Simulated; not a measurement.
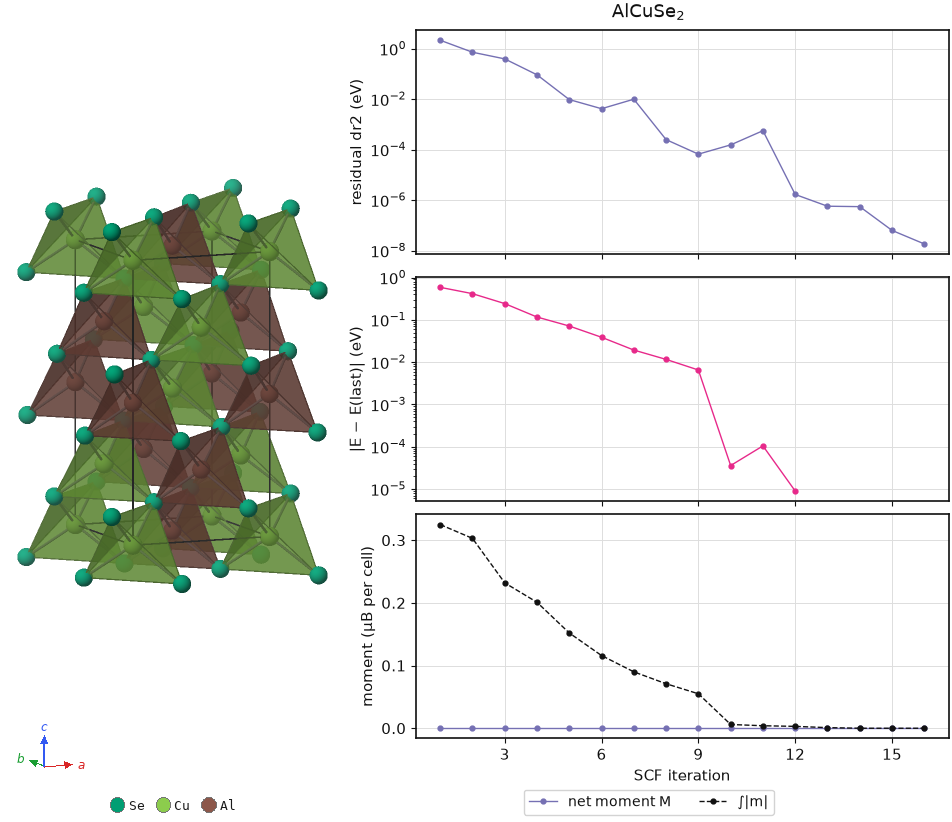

Beside the plot: the structure in its conventional cell.

The plot shows the SCF iterations of a calculation: density residual dr2, distance of the Harris–Foulkes energy from its last value, magnetic moments. Energy differences below 3 × 10⁻⁶ eV aren't drawn. dr2 is the charge part; the magnetisation has a residual of its own.

The run: AlCuSe2 (I-42d, 8 atoms in the cell), by DFT, PBE, PAW, plane waves, scalar-relativistic; cutoff 420 eV, 4×4×5 k-mesh, Fermi–Dirac smearing of 0.1 eV, collinear spins.
Setting under test: moments ↑↓ scaled by 1.4, no search for lower states.

**How did this run end?**

Converged, in 16 iterations. The residual falls unevenly and jumps up by a factor of two or more 3 times on the way down. The program keeps the magnetisation out of the quasi-Newton mixer until iteration 8 and then restarts the mixer with it. The program put off closing at iteration 15, as the moment had not settled.

**What happens to the magnetisation?**

The net moment stays at 0.00 μB per cell. ∫|m| ends at 0.0 μB, so the magnetism dies out.

Run time: the run behind this (8 atoms in its input) took 68 s of wall time on 2 threads (processor not recorded). The program was a development build.
